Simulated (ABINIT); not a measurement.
**Run report: SnSe, geometry relaxation (part 3 of 3)**

Continued. System: SnSe (Fm-3m, 2 atoms in the cell). Method: Kohn-Sham DFT of a periodic cell, LDA, PseudoDojo NC SR LDA v0.4.1 standard, no spin polarisation (ABINIT 10.8.3); cutoff 1170.09 eV, 6×6×6 k-mesh, fermi-dirac of 0.05 eV. The structure derives from an entry of the Crystallography Open Database.

Geometry of the input (Å; fractional positions):
```
0.0000  3.0100  3.0100
3.0100  0.0000  3.0100
3.0100  3.0100  0.0000
Sn 0.0000  0.0000  0.0000
Se 0.5000  0.5000  0.5000
```

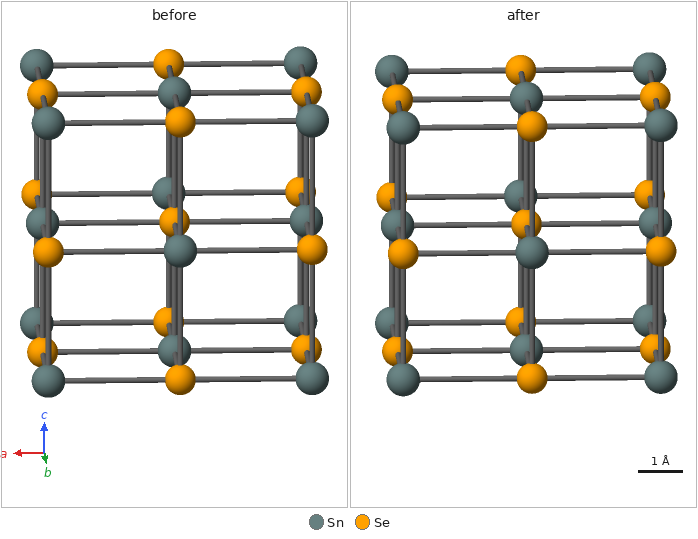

*Before (left) and after (right) the relaxation, at one scale (ball-and-stick view of the cell 4 times as large as that of the calculation, set on its symmetry axes, seen at an oblique angle).*

Over 4 geometry steps the energy falls by 22.5 meV per atom. All forces vanish by symmetry, so only the cell relaxes. No atom moves by more than 0.005 Å relative to the cell. Cell: a = b = c 6.020 → 5.881 Å (−2.3 %). Volume −6.8 %. Among the contacts that change: Sn1–Se2 3.010 → 2.941 Å. The space group stays Fm-3m (No. 225). (Atoms are counted from 1 in the order of the input.)

**Summary**

- outcome: converged
- space group (tolerance 0.01 Å): Fm-3m (225)
- electrons treated: 30
- free energy: −5436.6545 eV
- Fermi energy: 5.698 eV
- gap on the k-point mesh: 0.91 eV
- pressure: 0.00 GPa
- final volume: 50.85 Å³
- largest force (length of the vector) at the end: under 0.001 eV/Å
- final cell: a = 4.159 Å, b = 4.159 Å, c = 4.159 Å, α = 60.00°, β = 60.00°, γ = 60.00°
- hardware: 4 threads of AMD EPYC (Zen 3), 64 GiB of memory available, shared host
- wall time: 100 s (CPU time 6.6 min)
- peak memory: 0.4 GiB
